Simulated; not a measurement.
Consider MnRh.

Input file:

```
crystal:
  lattice:
    - [2.7789296501, 2.7789296501, 0.0]
    - [0.0, 0.0, 3.56]
    - [2.7789296501, -2.7789296501, 0.0]
  atoms:
    - { symbol: Mn, position: [0.0, 0.0, 0.0], spin: 4.0 }
    - { symbol: Mn, position: [0.5, 0.0, 0.5], spin: -4.0 }
    - { symbol: Rh, position: [0.5, 0.5, 0.0] }
    - { symbol: Rh, position: [0.0, 0.5, 0.5] }
magnetization:
  spin_polarized: true
kpoints:
  mp_grid: { grid: [8, 9, 8] }
scf:
  occupations: { method: fermi_dirac, width: 0.1 }
  lower_state_search: "off"
hamiltonian:
  xc: lda
  pseudopotentials: { kind: paw }
output:
  forces: true
  stress: true
  eigenvalues: true
  write_density: true
  write_potential: true
  elf: true
  volumetric_format: npy
```

Run with:

```sh
dft run input.yaml --threads 2 --pin off --max-ram 6144MiB --backend cpu --events-out ev --progress --plain --runs-dir out
```

Below, planes, directions and counts refer to the conventional cell (a = 3.93 Å, b = 3.93 Å, c = 3.56 Å, α = 90.00°, β = 90.00°, γ = 90.00°).

Space group P4/mmm; computed pressure about −20 GPa in this cell; spin-polarised.

Level of theory: DFT, LDA, PAW with the program's default frozen-core files, scalar-relativistic.

**Predict the valence pseudo-density, electron localisation function and spin density between the atoms.**

Mn–Rh (2.65 Å): ρ at the midpoint is about 0.33 e/Å³; the ELF is about 0.30 at the midpoint: no localised pair shows between them.
The largest spin moments sit on Mn: +3.0 μB and −3.0 μB in one cell of 4 atoms: antiferromagnetic in this solution, which needn't be the ground state, with every nearest magnetic neighbour opposed. The cell of the calculation (4 atoms) carries 0.0 μB of net spin moment.

**Does the calculation give a band gap?**

It is gapless in this calculation (a metal or semimetal).

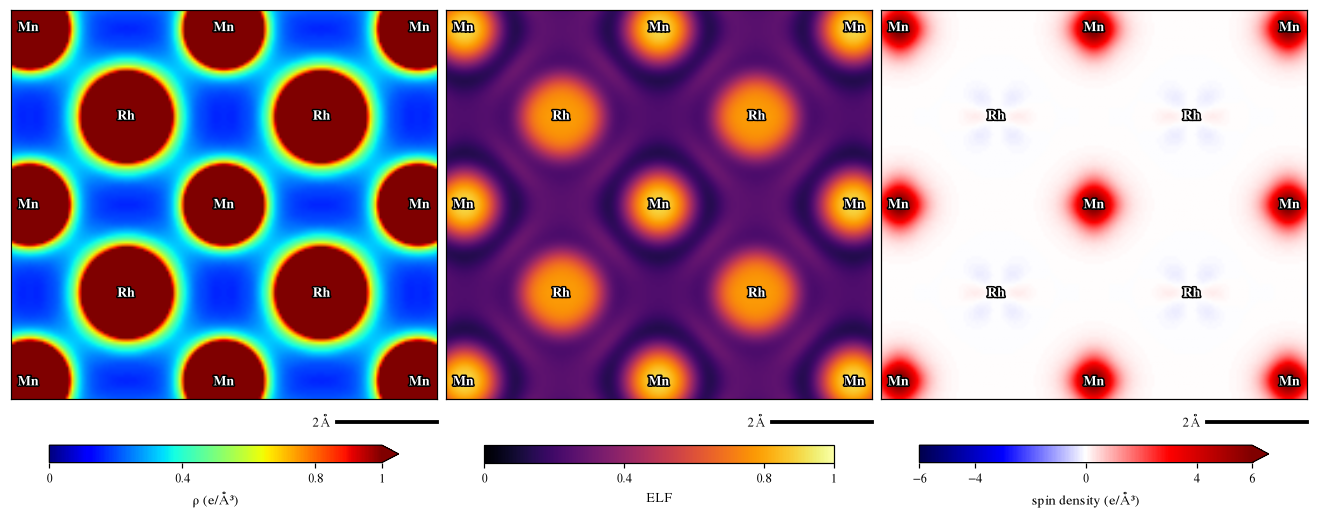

Computed valence pseudo-density, electron localisation function and spin density on the (100) plane of the conventional cell, in this order. 

The run behind this (4 atoms in its input) took 21 s of wall time on 2 threads of Arm Neoverse V1, with a peak memory of 0.53 GiB. The host was shared with other jobs. The program was a development build.
